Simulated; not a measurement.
## Run report: Nb4As8H, geometry relaxation (part 3 of 3)

Continued. System: Nb4As8H (slab, 13 atoms in the cell). Method: DFT PBEsol, scalar-relativistic, plane waves, PAW, no spin polarisation; cutoff 420 eV, 9×6×1 k-mesh, Gaussian smearing of 0.1 eV. The structure derives from an entry of the Crystallography Open Database. The input holds or restrains some coordinates. It belongs to a series of runs on one base structure; here: H put at a hollow Nb-As-As site.

Geometry of the input (Å; fractional positions):
```
3.3614  0.0000  0.0000
-1.6807  4.6666  0.0000
0.0000  0.0000  30.6760
As 0.3339  0.6679  0.2771
As 0.0747  0.1494  0.2896
Nb 0.4855  0.9710  0.3505
As 0.7696  0.5392  0.3698
As 0.0476  0.0953  0.4176
Nb 0.3317  0.6634  0.4369
As 0.7391  0.4786  0.4970
As 0.4769  0.9534  0.5112
Nb 0.8993  0.7976  0.5742
As 0.1752  0.3497  0.5763
As 0.3470  0.6927  0.6488
Nb 0.6203  0.2403  0.6367
H  0.7714  0.5419  0.6807
```

**Output, continued**
```
  k-point 2: bands = ["-51.5666", "-51.2726", "-51.1910", "-51.1179", "-32.3384", "-32.3158", "-32.2732", "-32.2313", "-32.2246", "-32.2242", "-32.2163", "-32.1793", "-32.1529", "-32.1368", "-32.1195", "-32.1126", "-32.1073", "-32.0763", "-32.0706", "-32.0420", "-32.0227", "-31.9718", "-31.9620", "-31.9006", "-31.8872", "-31.8693", "-31.8693", "-31.8680", "-31.8557", "-31.8358", "-31.8297", "-31.8258", "-31.8247", "-31.7985", "-31.7889", "-31.7782", "-31.7726", "-31.7582", "-31.7539", "-31.7396", "-31.7227", "-31.7206", "-31.7160", "-31.7047", "-27.7801", "-27.6955", "-27.6030", "-27.5378", "-27.4677", "-27.3722", "-27.3123", "-27.2792", "-27.2649", "-27.2592", "-27.1868", "-27.1517", "-9.8234", "-8.9753", "-8.4629", "-8.0186", "-7.6592", "-7.1444", "-6.7628", "-6.4490", "-2.5458", "-1.8627", "-1.4258", "-0.4779", "-0.0876", "0.3628", "0.5163", "0.8164", "1.3234", "1.4036", "1.5341", "1.6591", "1.6602", "1.9438", "1.9558", "2.0846", "2.3520", "2.6139", "2.6630", "2.7354", "3.1073", "3.4525", "3.5546", "4.2840", "4.4499", "4.4515", "4.6836", "5.1866", "5.7434", "5.8761", "5.9431", "6.1487", "6.5083", "6.6242", "6.8437", "7.2059", "7.2532", "7.7022", "7.8279", "7.9526"]
  k-point 27: bands = ["-51.5515", "-51.2570", "-51.1756", "-51.1024", "-32.3332", "-32.3075", "-32.2741", "-32.2436", "-32.2312", "-32.2195", "-32.2081", "-32.1802", "-32.1565", "-32.1332", "-32.1175", "-32.1165", "-32.1050", "-32.0811", "-32.0622", "-32.0353", "-32.0209", "-31.9660", "-31.9652", "-31.9001", "-31.8881", "-31.8743", "-31.8716", "-31.8618", "-31.8577", "-31.8408", "-31.8335", "-31.8170", "-31.8159", "-31.8026", "-31.7890", "-31.7781", "-31.7721", "-31.7611", "-31.7449", "-31.7433", "-31.7273", "-31.7172", "-31.7146", "-31.7030", "-27.8289", "-27.7417", "-27.6491", "-27.5478", "-27.4878", "-27.4857", "-27.4302", "-27.3787", "-27.3481", "-27.2480", "-27.2322", "-27.1526", "-8.6195", "-7.9201", "-7.8820", "-7.5695", "-6.4007", "-6.2806", "-6.0076", "-5.0671", "-2.6300", "-2.3346", "-1.8312", "-1.5441", "-1.1943", "-0.8672", "-0.5429", "0.0210", "0.0667", "0.2648", "0.4918", "0.7564", "0.8605", "0.9865", "1.1079", "1.3179", "1.4537", "1.5561", "1.9817", "2.1688", "2.7530", "3.0053", "3.0735", "3.7782", "4.6419", "4.8384", "5.0511", "5.3759", "5.4553", "5.6437", "6.0146", "6.3769", "6.5568", "6.7306", "6.9042", "7.0741", "7.2503", "7.5469", "7.7809", "8.1192"]
--- Relaxed structure (10 steps of the walk, 10 accepted, 0 SCFs on fresh bases) ---
  F+E_penalty+E_count = -56505.34268364 eV   max|allowed force component| = 5.717e-3 eV/Å
  atoms:
    - { symbol: As, position: [0.33393466659999993, 0.6678693331999999, 0.2770892641] }
    - { symbol: As, position: [0.07467529899999999, 0.1493505979, 0.2895837578] }
    - { symbol: Nb, position: [0.48550687439999995, 0.9710137486999999, 0.3505418126] }
    - { symbol: As, position: [0.7695803228, 0.5391606455999999, 0.369838955] }
    - { symbol: As, position: [0.0476396083, 0.0952792166, 0.4176250932] }
    - { symbol: Nb, position: [0.3317130568, 0.6634261135, 0.43692223569999994] }
    - { symbol: As, position: [0.7403023265200721, 0.4814040768212311, 0.49750651803681845] }
    - { symbol: As, position: [0.4768782936789695, 0.9542604182469534, 0.5112621188455108] }
    - { symbol: Nb, position: [0.8921826845560752, 0.7836226513067271, 0.5737817540384402] }
    - { symbol: As, position: [0.1722249786437125, 0.34386560068049177, 0.5790494152555282] }
    - { symbol: As, position: [0.3604032914348656, 0.7224951028764521, 0.6509581722047039] }
    - { symbol: Nb, position: [0.6345445776460124, 0.2690792860092863, 0.6415000245574722] }
    - { symbol: H, position: [0.6829674388717049, 0.3676594664010529, 0.6974941352153522] }
```

**Trajectory as extended XYZ (Å, eV, eV/Å), 8 of the 10 frames kept, from step=1 to step=10**
```
13
Lattice="3.3614 0.0000 0.0000 -1.6807 4.6666 0.0000 0.0000 0.0000 30.6760" Properties=species:S:1:pos:R:3:forces:R:3 step=1 energy=-56504.93259
As    0.0000    3.1167    8.5000    0.0025   1.3276  -0.6629
As    0.0000    0.6970    8.8833    0.0087  -1.1501   0.6098
Nb    0.0000    4.5313   10.7532   -0.0026  -0.0007  -0.0012
As    1.6807    2.5160   11.3452   -0.0119  -0.2185  -0.1486
As    0.0000    0.4446   12.8111    0.0146   0.1169   0.0551
Nb    0.0000    3.0959   13.4030   -0.0066  -0.0989   0.1179
As    1.6799    2.2335   15.2453   -0.0018   0.0172   0.0154
As    0.0007    4.4489   15.6824   -0.0043   0.0165   0.0388
Nb    1.6823    3.7223   17.6146    0.0090  -0.4448  -0.4525
As    0.0012    1.6320   17.6779   -0.0056  -0.0901  -0.3459
As    0.0020    3.2327   19.9012   -0.0192   0.0293   0.2757
Nb    1.6811    1.1212   19.5308    0.0183   1.1613   0.5784
H     1.6822    2.5289   20.8812   -0.0011  -0.6659  -0.0798
13
Lattice="3.3614 0.0000 0.0000 -1.6807 4.6666 0.0000 0.0000 0.0000 30.6760" Properties=species:S:1:pos:R:3:forces:R:3 step=2 energy=-56505.16532
As    0.0000    3.1167    8.5000    0.0032   1.3396  -0.6615
As    0.0000    0.6970    8.8833    0.0063  -1.1662   0.5909
Nb    0.0000    4.5313   10.7532   -0.0009  -0.0003  -0.0001
As    1.6807    2.5160   11.3452   -0.0105  -0.2094  -0.1566
As    0.0000    0.4446   12.8111    0.0110   0.1103   0.0151
Nb    0.0000    3.0959   13.4030   -0.0062  -0.1489  -0.1366
As    1.6795    2.2216   15.2259    0.0031   0.0492   0.0459
As    0.0003    4.4427   15.6634    0.0014   0.0082  -0.1535
Nb    1.6833    3.6482   17.5392   -0.0047   0.0201   0.3519
As    0.0017    1.5964   17.6687    0.0021  -0.1643   0.2956
As   -0.0014    3.3485   19.9702    0.0064   0.2357  -0.5337
Nb    1.6827    1.3003   19.6070   -0.0080  -0.0475  -0.2924
H     1.6798    2.4036   20.9896   -0.0033  -0.0263   0.6344
13
Lattice="3.3614 0.0000 0.0000 -1.6807 4.6666 0.0000 0.0000 0.0000 30.6760" Properties=species:S:1:pos:R:3:forces:R:3 step=4 energy=-56505.31715
As    0.0000    3.1167    8.5000    0.0040   1.3258  -0.6633
As    0.0000    0.6970    8.8833    0.0067  -1.1463   0.5810
Nb    0.0000    4.5313   10.7532   -0.0024  -0.0040   0.0153
As    1.6807    2.5160   11.3452   -0.0108  -0.2262  -0.1735
As    0.0000    0.4446   12.8111    0.0100   0.1265   0.0131
Nb    0.0000    3.0959   13.4030   -0.0055  -0.0807   0.0628
As    1.6797    2.2524   15.2539   -0.0003   0.0048   0.0154
As   -0.0006    4.4640   15.6589   -0.0004   0.0298   0.0813
Nb    1.6822    3.6690   17.5739   -0.0023   0.0160   0.0534
As    0.0005    1.6152   17.7655    0.0029   0.0514   0.0411
As   -0.0017    3.4804   19.9259    0.0034   0.2041   0.0829
Nb    1.6807    1.4093   19.7083   -0.0056  -0.2278  -0.0910
H     1.6778    2.1950   21.3148    0.0004  -0.0731  -0.0187
13
Lattice="3.3614 0.0000 0.0000 -1.6807 4.6666 0.0000 0.0000 0.0000 30.6760" Properties=species:S:1:pos:R:3:forces:R:3 step=5 energy=-56505.33194
As    0.0000    3.1167    8.5000    0.0039   1.3177  -0.6656
As    0.0000    0.6970    8.8833    0.0073  -1.1341   0.5798
Nb    0.0000    4.5313   10.7532   -0.0025  -0.0073   0.0283
As    1.6807    2.5160   11.3452   -0.0111  -0.2317  -0.1639
As    0.0000    0.4446   12.8111    0.0100   0.1297   0.0226
Nb    0.0000    3.0959   13.4030   -0.0076  -0.0360   0.2278
As    1.6794    2.2614   15.2688   -0.0018   0.0111   0.0014
As   -0.0013    4.4702   15.6776   -0.0001  -0.0156   0.0507
Nb    1.6813    3.6775   17.6029    0.0015  -0.0257  -0.0433
As   -0.0002    1.6215   17.7904    0.0000   0.0390  -0.0581
As   -0.0019    3.4578   19.9597   -0.0025   0.0246   0.0703
Nb    1.6795    1.3599   19.7172    0.0035   0.0159   0.0503
H     1.6778    2.0525   21.3724   -0.0006  -0.0879  -0.0999
13
Lattice="3.3614 0.0000 0.0000 -1.6807 4.6666 0.0000 0.0000 0.0000 30.6760" Properties=species:S:1:pos:R:3:forces:R:3 step=6 energy=-56505.33918
As    0.0000    3.1167    8.5000    0.0040   1.3154  -0.6669
As    0.0000    0.6970    8.8833    0.0075  -1.1313   0.5796
Nb    0.0000    4.5313   10.7532   -0.0021  -0.0089   0.0317
As    1.6807    2.5160   11.3452   -0.0116  -0.2311  -0.1598
As    0.0000    0.4446   12.8111    0.0101   0.1272   0.0242
Nb    0.0000    3.0959   13.4030   -0.0085  -0.0335   0.2680
As    1.6793    2.2584   15.2700   -0.0005   0.0062  -0.0329
As   -0.0013    4.4664   15.6880    0.0006  -0.0461  -0.0429
Nb    1.6816    3.6649   17.6047    0.0004   0.0378   0.0034
As    0.0003    1.6116   17.7753    0.0008   0.0712   0.0075
As   -0.0019    3.4286   19.9728   -0.0024  -0.0146  -0.0159
Nb    1.6800    1.3201   19.6976   -0.0004  -0.0755   0.0809
H     1.6761    1.8586   21.4013    0.0020  -0.0168  -0.0772
13
Lattice="3.3614 0.0000 0.0000 -1.6807 4.6666 0.0000 0.0000 0.0000 30.6760" Properties=species:S:1:pos:R:3:forces:R:3 step=7 energy=-56505.34185
As    0.0000    3.1167    8.5000    0.0034   1.3154  -0.6679
As    0.0000    0.6970    8.8833    0.0082  -1.1316   0.5831
Nb    0.0000    4.5313   10.7532   -0.0019  -0.0077   0.0269
As    1.6807    2.5160   11.3452   -0.0115  -0.2316  -0.1603
As    0.0000    0.4446   12.8111    0.0100   0.1287   0.0210
Nb    0.0000    3.0959   13.4030   -0.0089  -0.0560   0.2171
As    1.6792    2.2512   15.2641    0.0004   0.0006  -0.0087
As   -0.0011    4.4578   15.6848    0.0011  -0.0079  -0.0176
Nb    1.6819    3.6645   17.6019   -0.0024  -0.0326   0.0130
As    0.0006    1.6101   17.7627    0.0002   0.0108   0.0102
As   -0.0023    3.3787   19.9751   -0.0044  -0.0449  -0.0406
Nb    1.6801    1.2598   19.6774    0.0071   0.0911   0.0944
H     1.6794    1.7519   21.3944   -0.0012  -0.0345  -0.0704
13
Lattice="3.3614 0.0000 0.0000 -1.6807 4.6666 0.0000 0.0000 0.0000 30.6760" Properties=species:S:1:pos:R:3:forces:R:3 step=9 energy=-56505.34268
As    0.0000    3.1167    8.5000    0.0035   1.3152  -0.6677
As    0.0000    0.6970    8.8833    0.0082  -1.1322   0.5827
Nb    0.0000    4.5313   10.7532   -0.0019  -0.0078   0.0260
As    1.6807    2.5160   11.3452   -0.0116  -0.2297  -0.1633
As    0.0000    0.4446   12.8111    0.0101   0.1279   0.0179
Nb    0.0000    3.0959   13.4030   -0.0080  -0.0733   0.2036
As    1.6794    2.2465   15.2615    0.0001   0.0053   0.0049
As   -0.0008    4.4531   15.6835   -0.0001  -0.0057   0.0016
Nb    1.6820    3.6568   17.6013    0.0004  -0.0019  -0.0010
As    0.0010    1.6047   17.7629    0.0005   0.0027   0.0001
As   -0.0028    3.3716   19.9688   -0.0009  -0.0009   0.0003
Nb    1.6807    1.2557   19.6787   -0.0012   0.0002  -0.0028
H     1.6778    1.7157   21.3964    0.0010   0.0002  -0.0024
13
Lattice="3.3614 0.0000 0.0000 -1.6807 4.6666 0.0000 0.0000 0.0000 30.6760" Properties=species:S:1:pos:R:3:forces:R:3 step=10 energy=-56505.34268
As    0.0000    3.1167    8.5000    0.0035   1.3152  -0.6677
As    0.0000    0.6970    8.8833    0.0082  -1.1322   0.5827
Nb    0.0000    4.5313   10.7532   -0.0019  -0.0078   0.0260
As    1.6807    2.5160   11.3452   -0.0116  -0.2297  -0.1632
As    0.0000    0.4446   12.8111    0.0101   0.1279   0.0179
Nb    0.0000    3.0959   13.4030   -0.0080  -0.0732   0.2036
As    1.6794    2.2465   15.2615    0.0001   0.0053   0.0049
As   -0.0008    4.4531   15.6835   -0.0001  -0.0057   0.0017
Nb    1.6820    3.6568   17.6013    0.0004  -0.0019  -0.0011
As    0.0010    1.6047   17.7629    0.0005   0.0026   0.0001
As   -0.0028    3.3716   19.9688   -0.0009  -0.0010   0.0004
Nb    1.6807    1.2557   19.6787   -0.0012   0.0002  -0.0027
H     1.6778    1.7157   21.3964    0.0010   0.0003  -0.0024
```

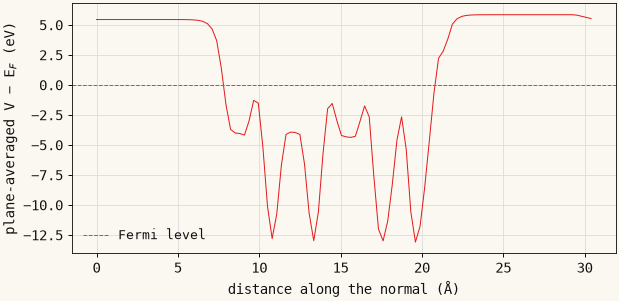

**Figure 1.** Plane average of the electrostatic potential energy of an electron across the cell, from the Fermi level. The vacuum level lies 5.85 eV above the Fermi level on the upper side and 5.45 eV on the lower.

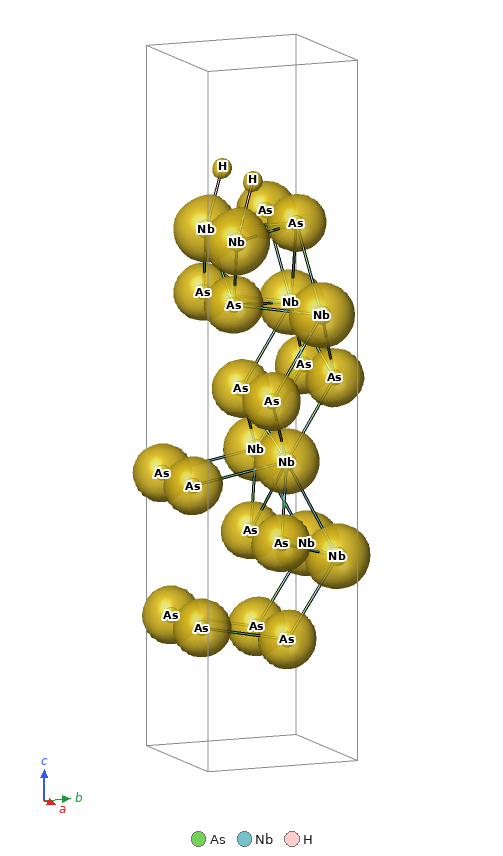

**Figure 2.** Isosurface of the valence pseudo-density at 1 e/Å³ (yellow), seen slightly off an axis. Sticks mark near contacts. At this value the density breaks into separate islands; it holds about 70 % of the electrons treated as valence (semicore included). It is pinched off along the Nb–H (1.78 Å), As–As (2.45 Å), Nb–As (2.57 Å) and Nb–Nb (3.01 Å) contacts. On the grid the lowest density along these lines, outside the cores, is 0.75 e/Å³ (Nb–H, 1.78 Å), 0.51 e/Å³ (As–As, 2.45 Å), 0.45 e/Å³ (Nb–As, 2.57 Å) and 0.26 e/Å³ (Nb–Nb, 3.01 Å). The fields are those of the smooth PAW valence density.

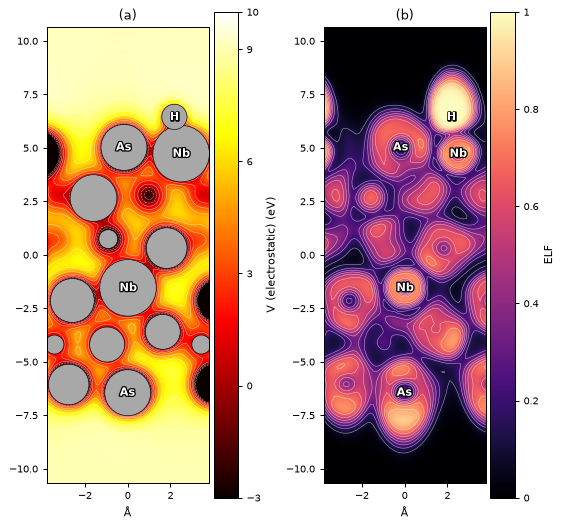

**Figure 3.** (a) electrostatic potential (local pseudopotential plus Hartree) felt by an electron; (b) ELF on the (110) plane of the calculation cell, a cut from vacuum to vacuum. Grey discs, where drawn, cover atomic cores. The section cuts through As, Nb and H sites. Nb–H (1.78 Å): the ELF climbs to about 1 towards the hydrogen, as it does in any bond to H. The strong features right at Nb lie inside the PAW spheres (semicore, d or f shells) and say nothing about bonding.

Cost: the PBEsol relaxation behind this (13 atoms in its input) took 2.4 min on 4 threads of AMD EPYC 9R45 (Zen 5), with a peak memory of 2.1 GiB. Launch command: `dft run input.yaml --threads 4 --pin off --max-ram 10240MiB --backend cpu --events-out ev --progress --plain --runs-dir out`. The host was shared with other jobs. The program was a development build.
